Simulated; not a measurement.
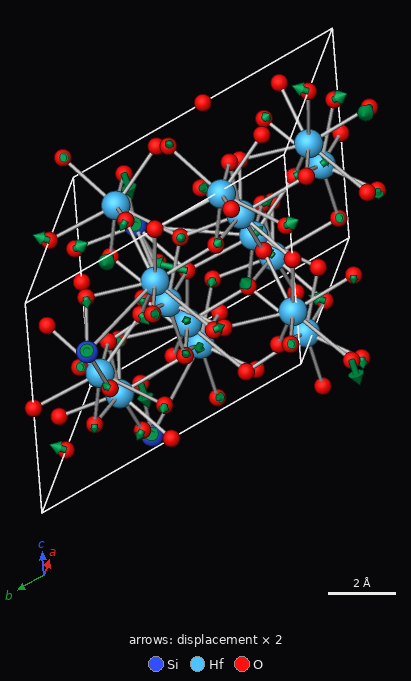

A relaxation of a defect cell of composition Hf15SiO32. The starting structure is drawn; green arrows show the displacements, magnified 2 times.

The picture is a ball-and-stick view of the cell of the calculation (origin shifted), seen from a free direction.

Case: Si on a Hf site (a), charge +0, atoms relaxed at the host's cell.

Computed with DFT PBE, scalar-relativistic, plane waves, PAW. Settings: plane-wave cutoff 420 eV; k-point mesh 2 × 2 × 2; occupations gaussian; smearing width 0.01 eV; mesh shifted by (0.5, 0.5, 0.5); no spin polarisation; atoms relaxed in a fixed cell; force threshold 0.025 eV/Å; at most 45 steps.

Which element moves most?

Answer. Oxygen: up to 0.61 Å, against 0.26 Å for silicon.

Describe the change and its energy.

Answer. An O atom moves most: 0.61 Å along [2 3 2]. Largest moves by element: O 0.61 Å, Si 0.26 Å, Hf 0.20 Å. The cell doesn't change. Among the contacts that change: O–Si 2.280 → 3.059 Å, Hf–O 2.280 → 2.928 Å, Hf–O 2.280 → 2.695 Å, O–Si 2.149 → 1.776 Å. Among the angles between lasting bonds that change: Si–O–Hf 109.9° → 136.6°, Si–O–Hf 108.0° → 130.1°, Hf–O–Hf 126.1° → 106.5°. After 8 accepted moves (9 points after the start) the energy has fallen by 2.608 eV per cell of the calculation. The largest force component goes from 2.3 to 0.008 eV/Å. The line search rejected the trial step at point 7 of the run, counted from 0. The run took 6.4 min on 4 threads of AMD EPYC 7B13 (Zen 3), on a shared host, peak memory 3.7 GiB.
